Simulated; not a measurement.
```yaml
crystal:
  lattice:
    - [6.08068, 0.00000, 0.00000]
    - [0.00000, 10.53523, 0.00000]
    - [-1.92874, 0.00000, 5.80466]
  atoms:
    - { symbol: Ir, position: [0.00000, 0.83337, 0.00000] }
    - { symbol: Ir, position: [0.50000, 0.33337, 0.00000] }
    - { symbol: Ir, position: [0.00000, 0.16663, 0.00000] }
    - { symbol: Ir, position: [0.50000, 0.66663, 0.00000] }
    - { symbol: Cl, position: [0.24661, 0.32406, 0.22329] }
    - { symbol: Cl, position: [0.74661, 0.82406, 0.22329] }
    - { symbol: Cl, position: [0.25339, 0.82406, 0.77671] }
    - { symbol: Cl, position: [0.75339, 0.32406, 0.77671] }
    - { symbol: Cl, position: [0.28106, 0.50000, 0.77613] }
    - { symbol: Cl, position: [0.78106, 0.00000, 0.77613] }
    - { symbol: Cl, position: [0.21894, 0.00000, 0.22387] }
    - { symbol: Cl, position: [0.71894, 0.50000, 0.22387] }
    - { symbol: Cl, position: [0.24661, 0.67594, 0.22329] }
    - { symbol: Cl, position: [0.74661, 0.17594, 0.22329] }
    - { symbol: Cl, position: [0.25339, 0.17594, 0.77671] }
    - { symbol: Cl, position: [0.75339, 0.67594, 0.77671] }
```

Space group C2/m. The cell comes from a database of computed structures, not from a measurement.

Level of theory: DFT PBE, scalar-relativistic, plane waves, PAW.

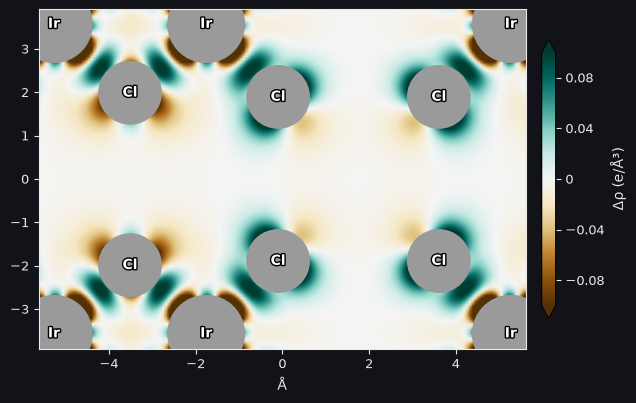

IrCl₃. Bonding charge density, ρ(crystal) − Σ ρ(neutral atoms): a map on the (101̄) plane of the conventional cell, with grey discs over the atomic cores. Cores are masked to 0.9 Å (Ir) and 0.7 Å (Cl).

The plotted fields are those of the smooth pseudo-waves, so they aren't physical inside the PAW spheres.

**Where does charge go when the atoms form this crystal?**

Cl–Ir (2.36 Å): Δρ is +0.02 e/Å³ at the midpoint. Ir–Ir (3.51 Å): Δρ is −0.017 e/Å³ at the midpoint. Over the whole cell, outside the masked cores, the largest gain lies at the edge of the masked core of Ir, and the largest loss lies there too, in other directions. The rearranged charge, half the integral of |Δρ|, is about 0.25 e an atom. Bader charges: Ir +0.94 and Cl −0.31 e.

Timing: the run behind this (8 atoms in its input) took 1.8 min on one thread of Arm Neoverse V1, with a peak memory of 0.65 GiB. Command: `dft run input.yaml --threads 1 --pin off --max-ram 3072MiB --backend cpu --events-out ev --progress --plain --runs-dir out`. The host was shared with other jobs. The program was a development build.
